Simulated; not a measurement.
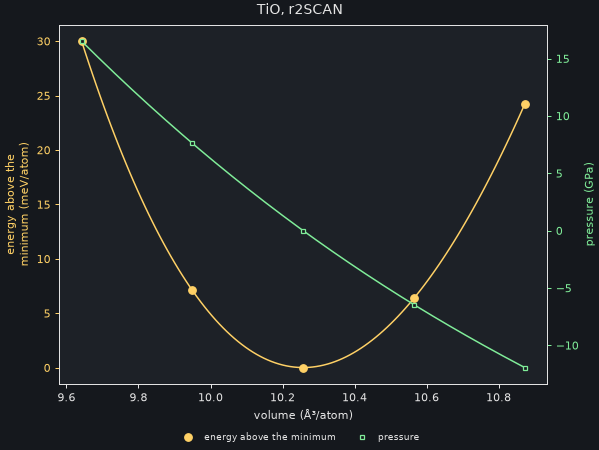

Plotted: energy above the minimum and pressure against volume for TiO, space group P-62m (No. 189).

Structure:
```
CELL_PARAMETERS angstrom
4.97955 0.00000 0.00000
-2.48978 4.31242 0.00000
0.00000 0.00000 2.86600
ATOMIC_POSITIONS crystal
Ti 0.66667 0.33333 0.50000
Ti 0.33333 0.66667 0.50000
Ti 0.00000 0.00000 0.00000
O 0.60573 0.60573 0.00000
O 0.39427 0.00000 0.00000
O 0.00000 0.39427 0.00000
```

Computed with an electronic-structure code: third-order Birch-Murnaghan fit to density functional energies at scaled volumes of the given relaxed cell, shape and atoms relaxed at each volume (as far as symmetry leaves them free); energies count from the fitted minimum; plane waves with PAW datasets, Γ-centred k mesh. Level: r2SCAN, no spin polarisation.

```tsv
setting	value
wave cutoff	500 eV
k mesh	9×9×12
occupations	Gaussian
smearing width	0.1 eV
```

Q: Give the fitted equation-of-state parameters.

A: A third-order Birch–Murnaghan fit gives V0 = 10.26 Å³/atom, B0 = 233 GPa and B′ = 4.4.

Q: Read off the course of the pressure.

A: It falls from 16.52 GPa at volume 9.642 Å³/atom to −11.95 GPa at 10.873 Å³/atom, and changes sign near 10.26 Å³/atom.

Note: no spin polarisation, a magnetic state may lie lower.

Wall time of the runs with 6 atoms in the input, where recorded: r2SCAN fixed-volume relaxation (4 runs), 2.1 to 2.5 min each; r2SCAN cell relaxation, 2.7 min. They ran on one thread of Intel Xeon Platinum 8259CL (Skylake/Cascade Lake). Each time covers all that its run computed. The hosts were shared, and the program was a development build.
